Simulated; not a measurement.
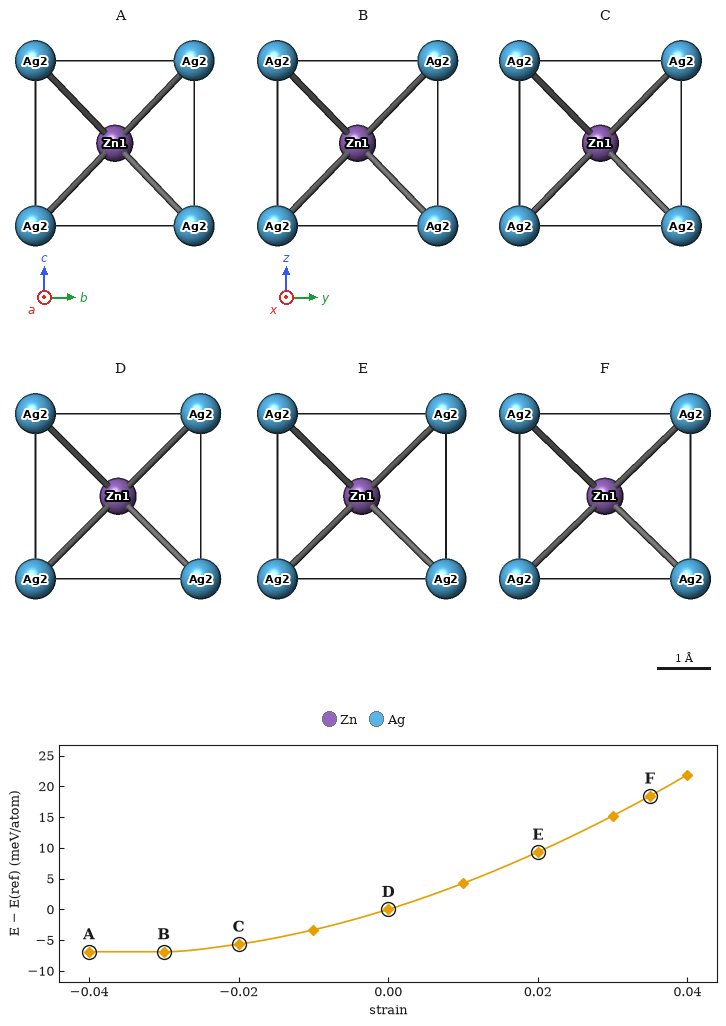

A crystal of ZnAg (Pm-3m): the cell is strained along y alone, with the atoms kept at their fractional coordinates. x, y and z are the Cartesian axes of the input. The lettered frames are marked on the plot. A ball-and-stick model of the cell of the calculation, seen along the a axis.

Level of theory: DFT PBEsol, scalar-relativistic, plane waves, PAW. (plane-wave cutoff 420 eV; k-point mesh 16 × 16 × 16; occupations gaussian; smearing width 0.15 eV; no spin polarisation). Energies (free energies at the smearing named) are counted from the cell as listed in its source, which wasn't relaxed.

**Read off the main features of the energy profile.**

The lowest computed point lies at the strain −0.03 (−6.9 meV/atom). At the ends of the scan the energy is −6.9 meV/atom (−0.04) and 21.9 meV/atom (0.04). The unrelaxed reference is under a pressure of −3.9 GPa, which tilts the curve. The distortion takes the space group from Pm-3m to P4/mmm. At the strain −0.04 the cell of the drawing goes b 3.156 → 3.030 Å.

Timing: 10 of the runs behind this (PBEsol single point; inputs of 2 atoms) took 6.4 to 9.1 s of wall time each (median 7 s), on one thread of Arm Neoverse V2 (where recorded). Some hosts were shared, so the times are rough. The program was a development build.
